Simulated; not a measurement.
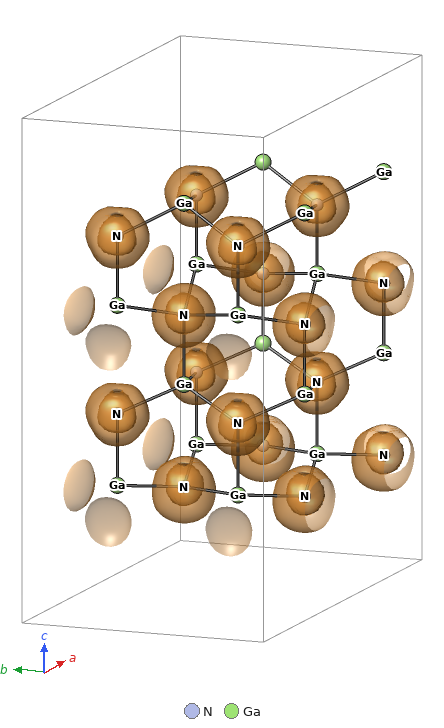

Figure 1: GaN (slab). Isosurface of the ELF at 0.75 (orange), seen at an oblique angle. Only the valence region is drawn (cores and ρ < 0.01 e/Å³ removed). Sticks mark near contacts.

Not relaxed (largest force component 1.0 eV/Å).

Theory: DFT PBEsol, scalar-relativistic, plane waves, PAW.

> Describe the localisation domains.

The ELF exceeds this value in four regions wrapped around N (the valence shell of each), counted in one cell of 8 atoms. Counts are for one cell; the picture repeats the cell along the surface. Along the contacts the grid gives the following. Ga–N (1.87 Å): the ELF peaks at about 0.85 in the valence shell of N, 0.6 Å from its nucleus, and is about 0.50 at the midpoint. Ga–N (1.91 Å): the ELF peaks at about 0.85 in the valence shell of N, 0.6 Å from its nucleus, and is about 0.50 at the midpoint.

> Does the calculation give a band gap?

It has no gap at the Fermi level in this calculation.

Cost: the PBEsol single point behind this (8 atoms in its input) took 11 s of wall time on 4 threads of Intel Xeon 6975P-C (Granite Rapids), with a peak memory of 0.89 GiB. The host was shared, and the program was a development build.
